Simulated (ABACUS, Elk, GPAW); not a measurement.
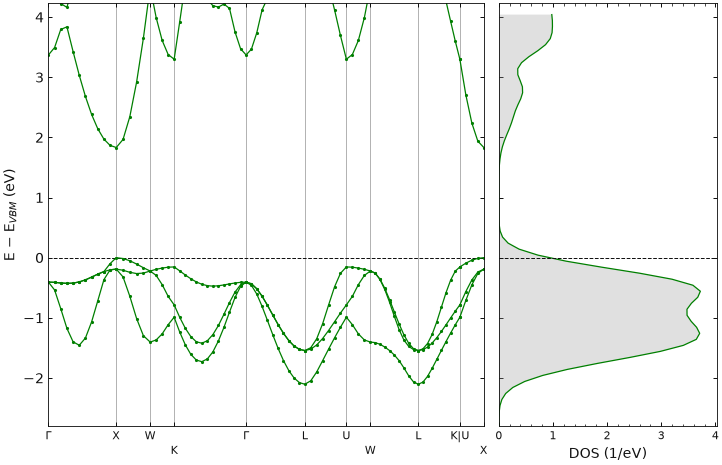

Band structure and density of states. Energies are counted from the top of the valence band. The DOS curve is built from the levels of the k mesh with Gaussians 0.55 eV wide, which also blur the band edges; ripples of that width can come from the mesh.

Question: Which system does the plot belong to?
A. rocksalt BaO, space group Fm-3m, 2 atoms in the primitive cell (cubic a = 5.523 Å); LDA
B. hcp Os, space group P6_3/mmc (No. 194), 2 atoms in the cell (a = 2.734 Å, c = 4.320 Å (hexagonal axes)); LDA
C. rocksalt LiBr, space group Fm-3m (No. 225), 2 atoms in the primitive cell (cubic a = 5.501 Å); BLYP

Answer: A. The material is gapped. The gap along this path is 1.83 eV and direct: both edges lie at X. The top valence level at X is a single band, not degenerate (spin aside). The next level lies only 0.19 eV lower. The direct gaps are 1.83 eV at X, 3.78 eV at Γ and 3.45 eV at K. A face-centred cubic lattice: the path Γ–X–W–K–Γ–L–U–W–L–K|U–X runs through the special points of its Brillouin zone.

Computed with GPAW: LDA, the program's PAW data sets (release 1.2.1) made for this functional, no spin polarisation, no spin-orbit coupling, 8×8×8 k mesh, 600 eV cutoff, Fermi-Dirac smearing of 0.05 eV.

Spin-orbit coupling is left out, which matters for Ba. LDA, GGA and most meta-GGA functionals understate gaps. The cell is at −5 GPa in this functional.

Time and hardware: LDA band structure in GPAW, 51 s on one thread. The hosts were shared with other jobs, which can slow a run.
